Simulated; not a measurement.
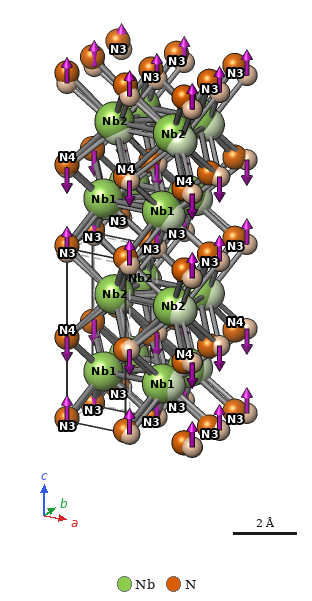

A symmetric starting cell of NbN, drawn pale, and a changed version of it, drawn solid. The purple arrows show how the atoms are displaced (without the part that the change of the cell carries along), magnified 10 times. Besides, the cell is strained by +2.3 % along c and −6.7 % across it (volume −10.9 %). A ball-and-stick model of the cell of the calculation, repeated 2 × 2 × 2 with one cell outlined, seen slightly off an axis.

All numbers below come from DFT PBE, scalar-relativistic, plane waves, PAW. Set-up: plane-wave cutoff 420 eV; k-point mesh 15 × 15 × 8; occupations gaussian; smearing width 0.1 eV; no spin polarisation.

> How are the atoms displaced, and what does the calculation give?

The N atoms are displaced by 0.09 Å relative to the cell: N3 0.09 Å along +c. No relaxation follows. The starting cell wasn't computed here and needn't be at equilibrium, so the pressure needn't be due to the change alone. The pressure is 58.3 GPa (not all of it need come from the change, since the unchanged cell can be under pressure at this level too). The principal stresses (compression positive) are 21.8 GPa along c and 76.6 GPa across it. The largest forces, 2.5 eV/Å, act on N3 and N4; on N3 it points along −c. The forces point straight back along the displacements (cosine −1.00). Among the bonded contacts that change: Nb–Nb 2.967 → 2.769 Å, N–Nb 2.203 → 2.079 to 2.194 Å. The space group (tolerance 0.01 Å) goes from P6_3/mmc (No. 194) to P-6m2 (No. 187).

The PBE single point behind this (4 atoms in its input) took 13 s of wall time on one thread (processor not recorded). Command: `dft run input.yaml --threads 1 --pin off --max-ram 1331MiB --backend cpu --events-out ev --progress --plain --runs-dir out`. The program was a development build.
